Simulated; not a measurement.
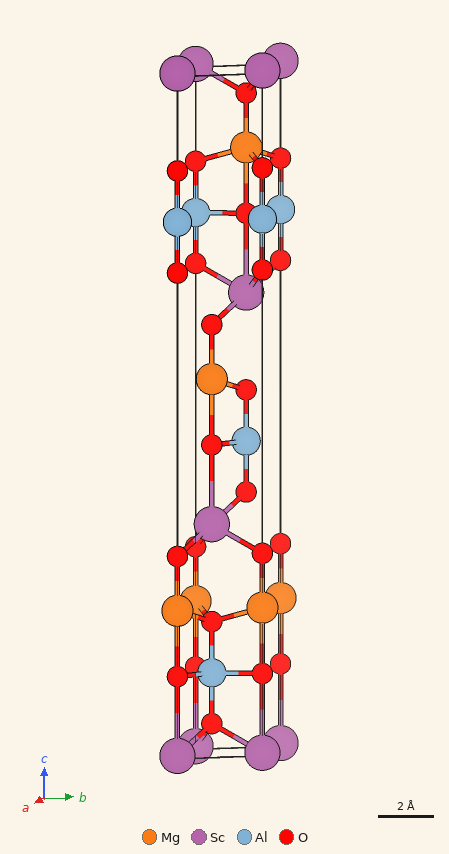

The crystal in a ball-and-stick representation, seen slightly off an axis. The edges of the conventional unit cell are marked.

MgScAlO₄, space group R3m (No. 160), a = 3.267 Å, b = 3.267 Å, c = 25.071 Å, α = 90.00°, β = 90.00°, γ = 120.00°. The cell started as a structure listed in the Materials Project. Earlier steps of the study may have refined or changed the cell and positions. It was the input of a calculation with the program.

This one geometry was computed with an electronic-structure code (DFT, plane waves, PAW) at three levels of theory: r2SCAN, LDA and PBE.

Q: Which level gives the highest pressure at this volume, and what does that say about its equilibrium volume?

A: Highest: PBE (0.0 GPa), which points to the largest equilibrium volume. Lowest, with the smallest volume: LDA (-9.8 GPa). Levels within 0.5 GPa of each other can't be told apart.

Q: How does the band gap change with the level of theory?

A: LDA: a gap of 4.11 eV, indirect; PBE: a gap of 4.23 eV, indirect; r2SCAN: a gap of 4.91 eV, indirect.

Q: Collect the results in a table.

A:
| level | cutoff (eV) | k-mesh of the run's cell | gap (eV) | pressure (GPa) |
| --- | --- | --- | --- | --- |
| r2SCAN | 500 | 12×12×12 | 4.91 | -4.6 |
| LDA | 420 | 12×12×12 | 4.11 | -9.8 |
| PBE | 420 | 12×12×12 | 4.23 | 0.0 |

Gaps are taken on the k-mesh, the band path or extra points of each run.

Wall times with 7 atoms in the input: PBE single point, 2.4 min; LDA single point, 2.6 min; r2SCAN single point, 4.3 min. They ran on 2 threads of Arm Neoverse V1. Launch command: `dft run input.yaml --threads 2 --pin off --max-ram 5120MiB --backend cpu --events-out ev --progress --plain --runs-dir out`. This isn't a like-for-like benchmark. The hosts were shared, so the times are rough. The program was a development build.
